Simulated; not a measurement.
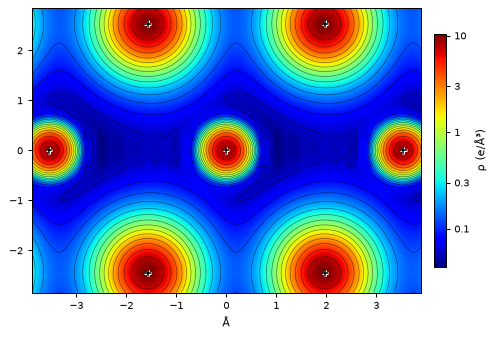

The valence electron density on a plane through atoms (crosses mark nuclei in the plane).

These are results of DFT r2SCAN, scalar-relativistic, plane waves, PAW, not measurements.

Candidates:
A. LiPb, a = 3.54 Å, b = 3.54 Å, c = 3.54 Å, α = 89.50°, β = 89.50°, γ = 89.50°. Space group P1; changed on purpose from its base cell (all Pb atoms moved -0.200 Å, as atom 2 along Cartesian [1 1 1]); computed without spin polarisation.
B. TiH₂, a = 3.19 Å, b = 3.19 Å, c = 4.10 Å, α = 90.00°, β = 90.00°, γ = 90.00°. Space group I4/mmm; changed on purpose from its base cell (strain +0.000 along x and y, -0.040 along z, atoms carried along); computed pressure about 3 GPa in this cell; computed without spin polarisation.
C. ZrH, a = 3.11 Å, b = 3.11 Å, c = 5.15 Å, α = 90.00°, β = 90.00°, γ = 90.00°. Space group P4₂/mmc; changed on purpose from its base cell (strain -0.040 along x and y, +0.040 along z, atoms carried along); computed pressure about 6 GPa in this cell.

Which candidate gave the map?

Candidate A: LiPb on the (101) plane of the conventional cell, which holds Li and Pb. Li–Pb (2.91 Å): ρ is about 0.17 e/Å³ halfway. Li–Pb (2.99 Å): ρ is about 0.15 e/Å³ halfway.

Time and hardware: 3 timed runs behind this (r2SCAN single point; inputs of 2 to 4 atoms) took 12 to 60 s of wall time each, on one thread of virtual AMD Turin (Zen 5). Launch command: `dft run input.yaml --threads 1 --pin off --max-ram 2560MiB --backend cpu --events-out ev --progress --plain --runs-dir out`. The hosts were shared with other jobs. The program was a development build.
